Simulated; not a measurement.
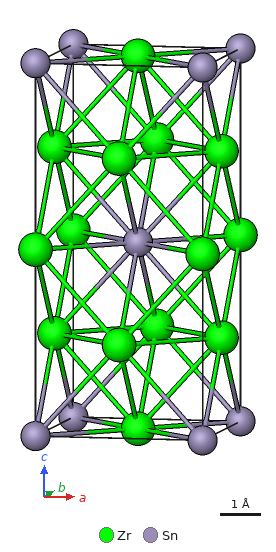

The starting point is solid Zr3Sn (set up in I4/mmm) in its unrelaxed database cell. The picture is a ball-and-stick view of the conventional cell (2 times the calculation's cell), seen slightly off an axis. Lengths and directions refer to the drawn axes.

All numbers below come from an electronic-structure code, DFT PBEsol, scalar-relativistic, plane waves, PAW. Settings: plane-wave cutoff 420 eV; k-point mesh 14 × 14 × 14; occupations gaussian; smearing width 0.1 eV; no spin polarisation.

Now this is done to it. The cell is strained by +2.2 % along c and −6.8 % across it (volume −11.1 %), the atoms keeping their fractional coordinates. No relaxation follows.

Q: What is the effect?

A: Some distances before and after: Sn–Zr 3.078 → 2.870 Å, Zr–Zr 3.078 → 2.870 Å, Zr–Zr 3.229 → 3.172 Å, Sn–Zr 3.229 → 3.172 Å. The space group stays I4/mmm (No. 139). It costs 90.0 meV per atom. The pressure goes from −3.8 to 10.8 GPa. The principal stresses (compression positive) are 2.7 GPa along c and 14.9 GPa across it. All forces vanish by symmetry.

The changed structure in the same view:

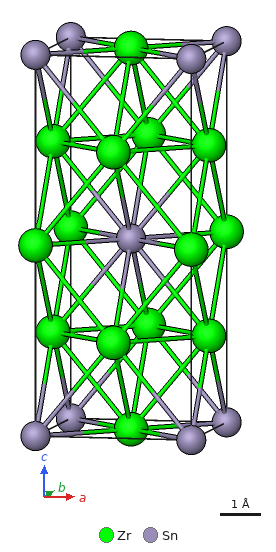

Time and hardware: of two timed runs behind this (PBEsol single point; inputs of 4 atoms), the shorter took 35 s of wall time and the longer 57 s, on one thread (processor not recorded). Launch command: `dft run input.yaml --threads 1 --pin off --max-ram 1331MiB --backend cpu --events-out ev --progress --plain --runs-dir out`. The program was a development build.
